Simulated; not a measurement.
**Band-structure calculation, with input and output: TiO2 (part 2 of 2)**

TiO2 (Pbcn, 12 atoms in the cell); DFT r2SCAN, scalar-relativistic, plane waves, PAW, spin-polarised; cutoff 500 eV, 6×4×6 k-mesh, Gaussian smearing of 0.02 eV, collinear spins. The structure derives from an entry of the Crystallography Open Database.

Geometry of the input (Å; fractional positions):
```
4.5786  0.0000  0.0000
0.0000  5.5732  0.0000
0.0000  0.0000  4.9240
Ti 0.0000  0.1773  0.2500
Ti 0.5000  0.3227  0.7500
Ti 0.0000  0.8227  0.7500
Ti 0.5000  0.6773  0.2500
O  0.2711  0.3805  0.4190
O  0.2289  0.1195  0.9190
O  0.7711  0.1195  0.5810
O  0.7289  0.3805  0.0810
O  0.7289  0.6195  0.5810
O  0.7711  0.8805  0.0810
O  0.2289  0.8805  0.4190
O  0.2711  0.6195  0.9190
```

Output, continued
```
--- Per-component energies (eV) ---
  E_band       = -880.733671
  E_kinetic    = 2496.411068
  E_local      = -6040.920471  (includes V_loc(G=0)·N_el)
  E_nonlocal   = 384.503657
  E_hartree    = 2283.912589
  E_xc         = -964.212901
  E_vxc        = -1384.289025  (∫ρ·V_xc dr)
  E_paw        = -5494.313711  (= ΣΔE_a)
  E_vpaw       = -995.501706  (= ΣTr[D̂ρ^β])
  E_aug_tail   = 0.008484  (compensation charges beyond the density's cutoff)
  E_vtau       = 91.229766  (kinetic-family band-sum trace: ∫τ·v_τ [+ j·A + Jᵃ·Aᵃ] dr)
  E_ewald      = -7249.304278
  E_core_change = -1.269356  (= ΣΔE_core)
  E_smearing   = -0.000000  (= −TS)
  E_closure    = 0.000000  (closes the sum)
  Σ components = -14585.184919   (vs F -14585.184919, Δ=0.00e0)
--- Forces (eV/Å), atoms counted from 1 ---
  atom   1  Ti    -0.00000000    -0.01439490    -0.00000000
  atom   2  Ti    -0.00000000     0.01439490     0.00000000
  atom   3  Ti    -0.00000000     0.01439490    -0.00000000
  atom   4  Ti     0.00000000    -0.01439490     0.00000000
  atom   5  O      0.02318442    -0.02258666     0.00713713
  atom   6  O     -0.02318442     0.02258666     0.00713713
  atom   7  O      0.02318442     0.02258666    -0.00713713
  atom   8  O     -0.02318442    -0.02258666    -0.00713713
  atom   9  O     -0.02318442     0.02258666    -0.00713713
  atom  10  O      0.02318442    -0.02258666    -0.00713713
  atom  11  O     -0.02318442    -0.02258666     0.00713713
  atom  12  O      0.02318442     0.02258666     0.00713713
  max |Σ_I F_I| component: 3.47e-18 eV/Å
--- Stress (GPa, compression-positive) ---
       -5.319784       0.000000       0.000000
        0.000000      -5.286940       0.000000
        0.000000       0.000000      -5.379830
  P = ⅓ Tr σ = -5.3289 GPa (-53.289 kbar)
--- Band table (eV; the first three rows and the last of 96) ---
  k-point 0 ↑: bands = ["-50.3562", "-50.3353", "-50.3312", "-50.3248", "-25.7059", "-25.6385", "-25.6133", "-25.5468", "-25.5410", "-25.5395", "-25.5191", "-25.4983", "-25.4566", "-25.4373", "-25.4196", "-25.4174", "-10.3971", "-9.2339", "-9.1164", "-8.9233", "-8.8766", "-8.8261", "-8.6741", "-8.5791", "3.3422", "3.4969", "3.9203", "3.9663", "4.3753", "4.4590", "4.5593", "4.8946", "5.1888", "5.2900", "5.7994", "5.8807", "5.9640", "6.0768", "6.1208", "6.6044", "6.7254", "6.7495", "7.4250", "7.7134", "7.8181", "7.8853", "8.3076", "8.3189", "11.3350", "11.3586", "11.4738", "11.5245", "11.5911", "11.9665", "12.2250", "12.3849", "12.4679", "12.6837", "13.0959", "13.3450", "13.8944", "14.3440", "14.5517", "15.1180", "15.2110", "15.2708", "15.5838", "15.9621", "17.0972", "21.6168", "22.2083", "22.2422", "22.5389", "22.8208", "23.6981", "25.0581", "25.3010", "25.4295"]
  k-point 1 ↑: bands = ["-50.3541", "-50.3350", "-50.3315", "-50.3269", "-25.6893", "-25.6530", "-25.6027", "-25.5964", "-25.5214", "-25.5178", "-25.4967", "-25.4923", "-25.4601", "-25.4483", "-25.4358", "-25.4216", "-10.3026", "-9.2380", "-9.1382", "-9.0085", "-8.7958", "-8.7893", "-8.7532", "-8.6111", "3.4400", "3.7288", "3.9190", "3.9294", "3.9892", "4.4695", "4.6821", "4.8332", "5.1824", "5.2788", "5.7393", "5.9826", "5.9929", "6.2839", "6.2972", "6.3098", "6.6173", "7.1704", "7.2776", "7.4928", "7.6051", "7.9545", "8.1971", "8.2831", "11.4251", "11.4485", "11.4671", "11.5214", "11.7238", "11.8955", "12.3122", "12.3299", "12.5884", "12.7486", "13.0361", "13.3686", "13.8995", "14.0894", "14.3243", "15.2101", "15.3792", "15.3851", "15.4619", "15.8908", "17.4038", "21.5870", "21.9957", "22.1013", "22.5318", "23.4089", "23.4502", "24.4337", "25.4746", "25.5783"]
  k-point 2 ↑: bands = ["-50.3483", "-50.3342", "-50.3327", "-50.3322", "-25.6700", "-25.6440", "-25.6414", "-25.5763", "-25.5221", "-25.4912", "-25.4846", "-25.4808", "-25.4690", "-25.4665", "-25.4616", "-25.4326", "-10.0412", "-9.3555", "-9.1634", "-9.0968", "-8.8524", "-8.7273", "-8.7230", "-8.6963", "3.5752", "3.5781", "3.9753", "4.0576", "4.2796", "4.3752", "4.6166", "4.7745", "5.0938", "5.4375", "5.6768", "5.7847", "6.0735", "6.2431", "6.4315", "6.4706", "6.5685", "6.8492", "7.1694", "7.4115", "7.6063", "8.0216", "8.0684", "8.1646", "11.3588", "11.4094", "11.5986", "11.6461", "12.0433", "12.0517", "12.2792", "12.4452", "12.6864", "12.8248", "12.8918", "13.3194", "13.7736", "13.9419", "14.0373", "14.8714", "15.3891", "15.6633", "15.7112", "15.7225", "18.2449", "20.5474", "21.9399", "22.4135", "22.9579", "23.0841", "23.7501", "24.2368", "25.1348", "25.3607"]
  k-point 47 ↓: bands = ["-50.3368", "-50.3368", "-50.3368", "-50.3368", "-25.6629", "-25.6629", "-25.6629", "-25.6629", "-25.4828", "-25.4828", "-25.4828", "-25.4828", "-25.4410", "-25.4410", "-25.4410", "-25.4410", "-9.3592", "-9.3592", "-9.3592", "-9.3592", "-8.8197", "-8.8197", "-8.8197", "-8.8197", "3.8890", "3.8890", "3.8890", "3.8890", "4.4468", "4.4468", "4.4468", "4.4468", "5.5768", "5.5768", "5.5768", "5.5768", "6.5065", "6.5065", "6.5065", "6.5065", "7.0604", "7.0604", "7.0604", "7.0604", "7.5222", "7.5222", "7.5222", "7.5222", "11.6974", "11.6974", "11.6974", "11.6974", "12.1422", "12.1422", "12.1422", "12.1422", "12.5484", "12.5484", "12.5484", "12.5484", "14.3881", "14.3881", "14.3881", "14.3881", "15.6035", "15.6035", "15.6035", "15.6035", "21.1958", "21.1958", "21.1958", "21.1958", "23.3557", "23.3557", "23.3557", "23.3557", "25.4318", "25.4318"]
--- Löwdin populations: 12 sites ---
  site symbol       q [e]    m [muB]
     0     Ti     10.5421     0.0000
     1     Ti     10.5421     0.0000
     2     Ti     10.5421     0.0000
     3     Ti     10.5421     0.0000
     4      O      6.6878    -0.0000
     5      O      6.6878    -0.0000
     6      O      6.6878    -0.0000
     7      O      6.6878    -0.0000
     8      O      6.6878    -0.0000
     9      O      6.6878    -0.0000
    10      O      6.6878    -0.0000
    11      O      6.6878    -0.0000
  spilling = 0.003428 (of n_electrons = 96.000000)
```

File populations.tsv
```
# site	symbol	l	j	q_up	q_dn
# orbitals = lowdin
# n_electrons = 96.000000
# spilling = 0.003428
0	Ti	0_3S	-	0.966126	0.966126
0	Ti	0_4S	-	0.215770	0.215770
0	Ti	1_3P	-	2.992626	2.992626
0	Ti	2_3D	-	1.096518	1.096517
1	Ti	0_3S	-	0.966126	0.966126
1	Ti	0_4S	-	0.215770	0.215770
1	Ti	1_3P	-	2.992626	2.992626
1	Ti	2_3D	-	1.096518	1.096517
2	Ti	0_3S	-	0.966126	0.966126
2	Ti	0_4S	-	0.215770	0.215770
2	Ti	1_3P	-	2.992626	2.992626
2	Ti	2_3D	-	1.096518	1.096517
3	Ti	0_3S	-	0.966126	0.966126
3	Ti	0_4S	-	0.215770	0.215770
3	Ti	1_3P	-	2.992626	2.992626
3	Ti	2_3D	-	1.096518	1.096517
4	O	0_2S	-	0.882897	0.882897
4	O	1_2P	-	2.461018	2.461019
5	O	0_2S	-	0.882897	0.882897
5	O	1_2P	-	2.461018	2.461019
6	O	0_2S	-	0.882897	0.882897
6	O	1_2P	-	2.461018	2.461019
7	O	0_2S	-	0.882897	0.882897
7	O	1_2P	-	2.461018	2.461019
8	O	0_2S	-	0.882897	0.882897
8	O	1_2P	-	2.461018	2.461019
9	O	0_2S	-	0.882897	0.882897
9	O	1_2P	-	2.461018	2.461019
10	O	0_2S	-	0.882897	0.882897
10	O	1_2P	-	2.461018	2.461019
11	O	0_2S	-	0.882897	0.882897
11	O	1_2P	-	2.461018	2.461019
```

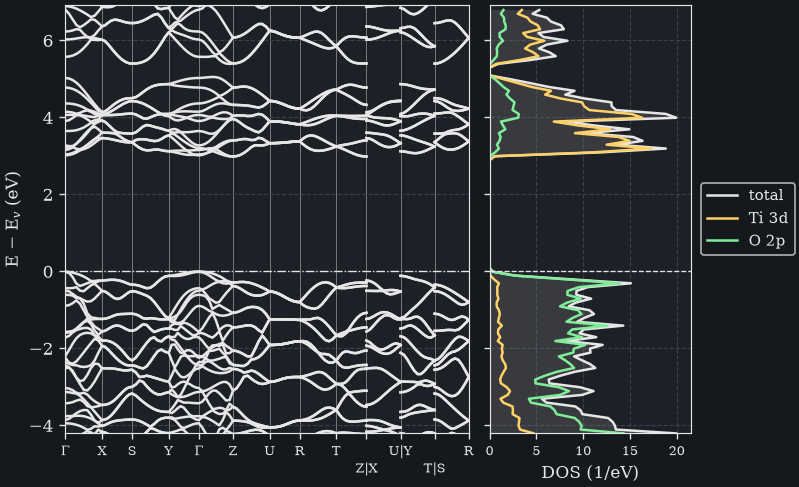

**Figure 1.** Band structure along Γ–X–S–Y–Γ–Z–U–R–T–Z|X–U|Y–T|S–R and density of states (projected on Löwdin-orthogonalised atomic shells), with energies from the valence-band top. There is a gap of 2.99 eV on this path.

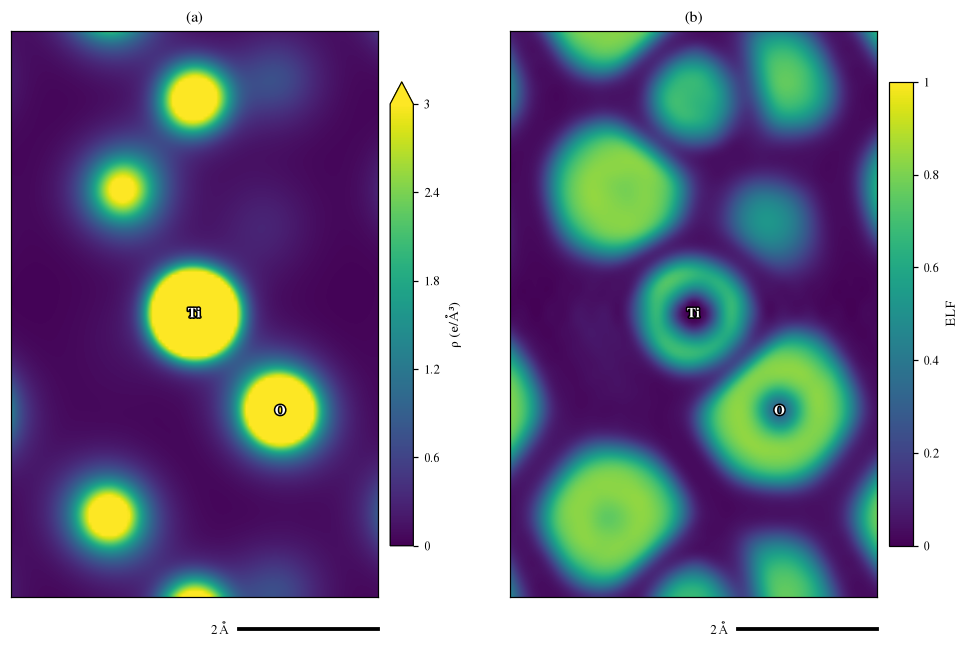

**Figure 2.** (a) valence charge density (pseudo); (b) electron localisation function on the (011) plane of the conventional cell. Atoms in the plane: Ti and O. Ti–O (1.88 Å): the density is about 0.87 e/Å³ at the midpoint; the ELF is about 0.25 at the midpoint. Away from the nuclei the density in this plane falls to 0.03 e/Å³ at its lowest. The strong features right at Ti lie inside the PAW spheres (semicore, d or f shells) and say nothing about bonding. The fields are those of the smooth PAW valence density.

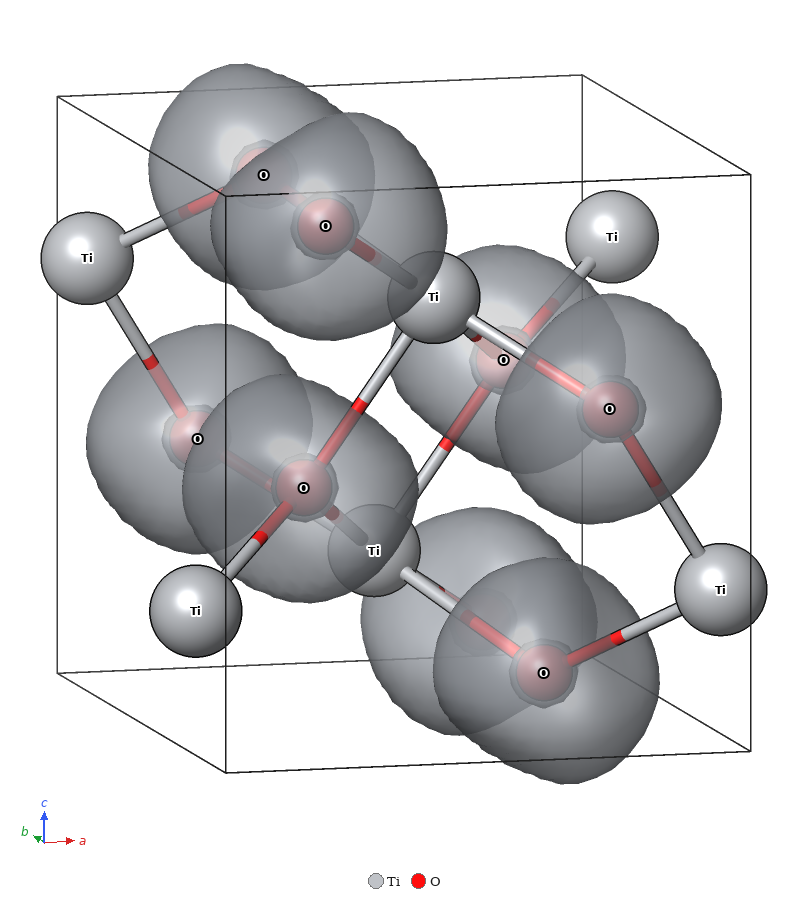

**Figure 3.** Isosurface of the electron localisation function at 0.6 (grey), seen slightly off an axis. Core shells and regions of very low density are left out. Sticks mark near contacts. The outline is the cell set on symmetry axes. Profiles from the grid: Ti–O (1.88 Å): the ELF is about 0.25 at the midpoint. Ti–O (1.96 Å): the ELF is about 0.20 at the midpoint.

The r2SCAN single point behind this (12 atoms in its input) took 7.5 min of wall time on 2 threads of Intel Xeon at 2.5 GHz (Skylake/Cascade Lake), with a peak memory of 1.6 GiB. Command: `dft run input.yaml --threads 2 --pin off --max-ram 5120MiB --backend cpu --events-out ev --progress --plain --runs-dir out`. The host was shared, and the program was a development build.
